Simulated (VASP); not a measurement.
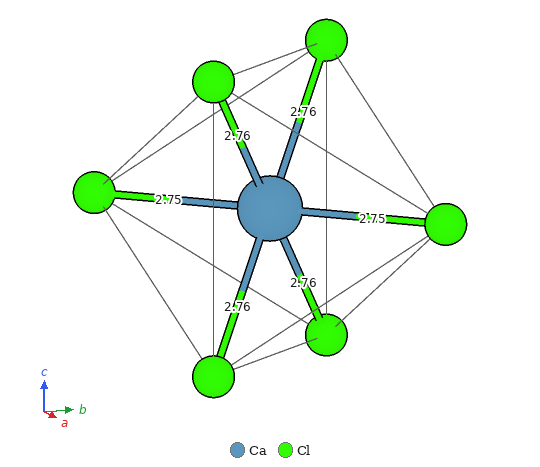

Coordination of Ca in CaCl2 (P4_2/mnm); bond lengths in Å. The shape measure S (0 to 100) is the computed least-squares distance from an ideal polyhedron; S = 0 means ideal. Source: the end point of a relaxation with VASP Kohn-Sham DFT of a periodic cell, RPBE with D4, VASP PAW PBE potentials, recommended (VASP).

Q: Name the coordination polyhedron and say how regular it is.

A: CaCl6: a slightly distorted octahedron (coordination number 6, S = 0.44; next best trigonal prism, S = 16.0).

Q: Does the central atom sit at the centroid of its ligands?

A: Yes, to within 0.01 Å; the site symmetry is mmm.

The RPBE+D4 cell relaxation behind this (6 atoms in its input) needed 6.4 min of wall time on one MPI rank of Intel Xeon 6975P-C (Granite Rapids). The host was shared, so the time is rough.
